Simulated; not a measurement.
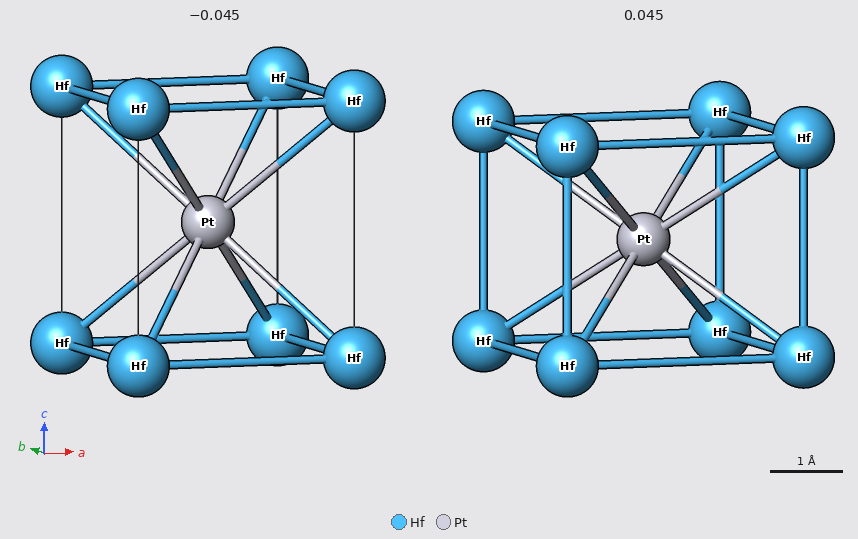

Solid HfPt (set up in Pm-3m), under biaxial strain in the a–b plane (c relaxed, atoms fixed by symmetry), with energies (extrapolated to zero smearing) counted from the relaxed crystal, which is the row at zero. The picture shows the first and the last member. The picture is a ball-and-stick view of the cell of the calculation, seen slightly off an axis.

Computed with an electronic-structure code: DFT PBE, scalar-relativistic, plane waves, PAW. (plane-wave cutoff 420 eV; k-point mesh 12 × 12 × 12; occupations gaussian; smearing width 0.1 eV; no spin polarisation; force threshold 0.008 eV/Å)

```csv
strain,energy (meV/atom),a (Å),c (Å)
−0.045,17.88,3.185,3.592
−0.03,6.15,3.235,3.507
−0.015,?,?,?
0.0,0.00,3.335,3.335
0.015,3.41,3.385,3.253
0.03,10.96,3.435,3.181
0.045,22.08,3.485,3.070
```

Q: Estimate the missing row from the others, and compare with the calculation.

A: A parabola through three neighbouring rows (−0.045, −0.03, 0.0) gives, with Lagrange weights, (−0.3333)(17.88) + (1.0000)(6.15) + (0.3333)(0.00) = 0.19 meV/atom. The calculation gives 2.24 meV/atom (a = 3.285 Å, c = 3.425 Å). The estimate is 2.05 meV/atom too low. The miss is large: three rows don't fix the curve here, or the series isn't smooth. From the first member to the last: Pt–Pt 3.592 → 3.070 Å, Hf–Hf 3.592 → 3.070 Å, Hf–Hf 3.185 → 3.485 Å.

The whole series:

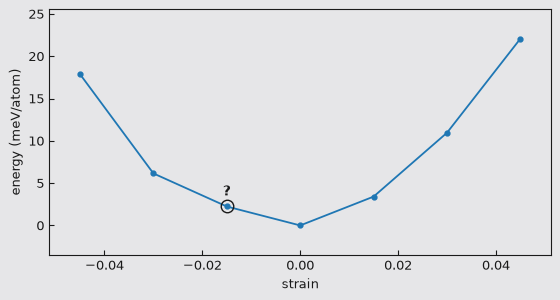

Wall time of the runs with 2 atoms in the input, where recorded: PBE single point, 5.6 s; PBE cell relaxation (6 runs), 39 to 74 s each. They ran on one thread (processor not recorded). The times give a sense of scale, and aren't a controlled comparison. The program was a development build.
